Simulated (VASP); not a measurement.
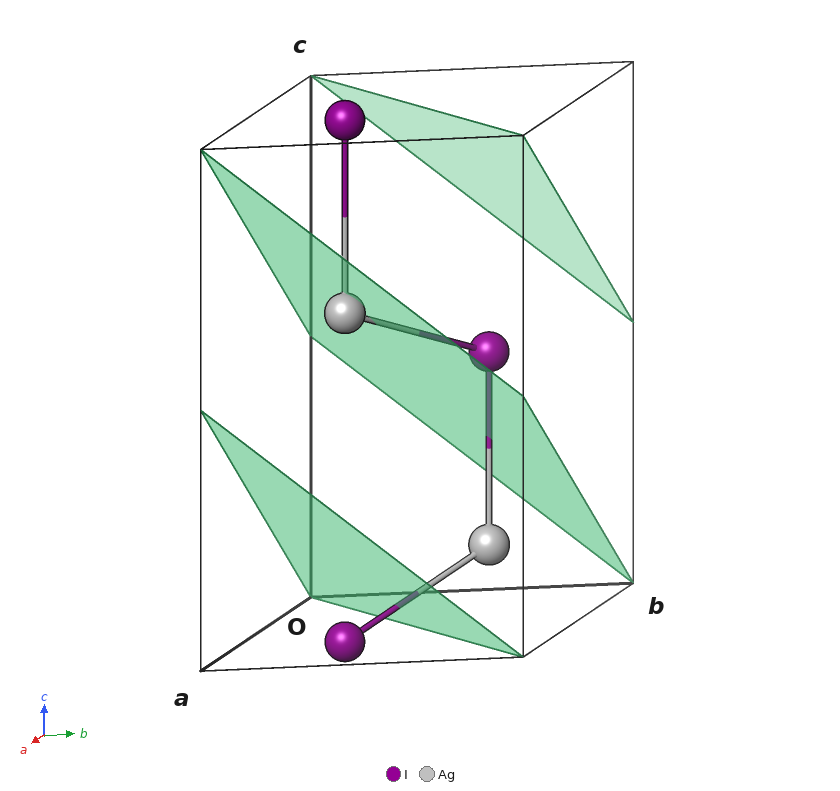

Every member of one family of equally spaced planes, hx + ky + lz = a whole number, that cuts the unit cell is shaded (one member passes through the origin O). Crystal: AgI, an entry of the Crystallography Open Database, as set up for an electronic-structure calculation. All values are computed from the atomic coordinates in the standard setting (tolerance 0.002 Å).

a = 4.590 Å, b = 4.590 Å, c = 7.520 Å, α = 90.00°, β = 90.00°, γ = 120.00°.

Q: Which (hkl) family is drawn?

A: (1 −1 −2), in four indices (1 −1 0 −2); the opposite sign names the same planes. The member next to the origin meets the axes a at 1, b at −1, c at −1/2.

Q: What is the spacing?

A: d = 2.732 Å.

Q: Which atoms of the cell lie in these planes (within 0.03 Å)?

A: No atom.

Cost: the PBE single point behind this (4 atoms in its input) took 60 s of wall time on one MPI rank of AMD EPYC 9R45 (Zen 5). Launch command: `mpirun -np 1 vasp_std > vasp.out`. The host was shared with other jobs, which can slow a run.
